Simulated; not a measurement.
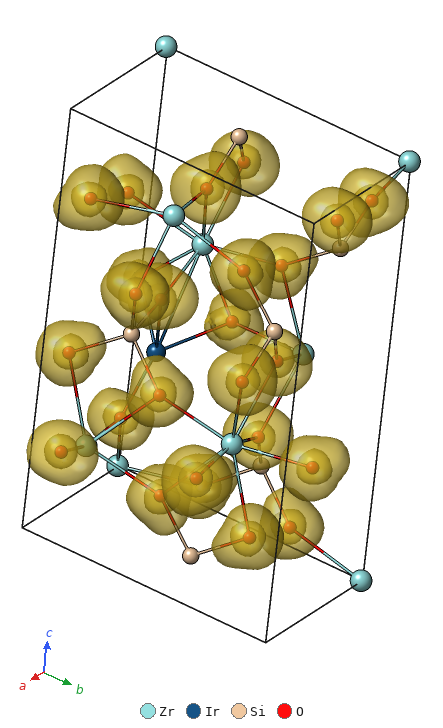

Figure 1: Zr6Si5IrO24 (cell charge −1, with a compensating background) (cell with a defect). Isosurface of the electron localisation function at 0.75 (yellow), seen slightly off an axis. Core shells and regions of very low density are left out. Sticks mark near contacts.

The program warned that a starting moment wasn't kept; spin-polarised, but the moments vanished.

Level of theory: DFT PBE, scalar-relativistic, plane waves, PAW.

Core electrons are frozen (PAW), and the valence fields are smoothed inside the atomic spheres.

What do the ELF domains correspond to?

Answer. The ELF exceeds this value in 20 regions on O in which the atom's valence shell and bonds are merged and four regions wrapped around O (the valence shell of each), counted in one cell of 36 atoms. Any copies at cell faces, edges or corners count once.

Values along the shortest contacts:
Si–O (1.60 Å): the ELF peaks at about 0.85 between the atoms: a polar covalent bond. Ir–O (1.88 Å): the ELF peaks at about 0.80 in the valence shell of O, 0.5 Å from its nucleus, and drops to about 0.25 between the two atoms: no localised pair shows between them.

Cost: the PBE relaxation behind this (36 atoms in its input) needed 16 min of wall time on 4 threads of Intel Xeon at 2.5 GHz (Skylake/Cascade Lake), with a peak memory of 2.2 GiB. Command: `dft run input.yaml --threads 4 --pin off --max-ram 10240MiB --backend cpu --events-out ev --progress --plain --runs-dir out`. The host was shared, so the time is rough. The program was a development build.
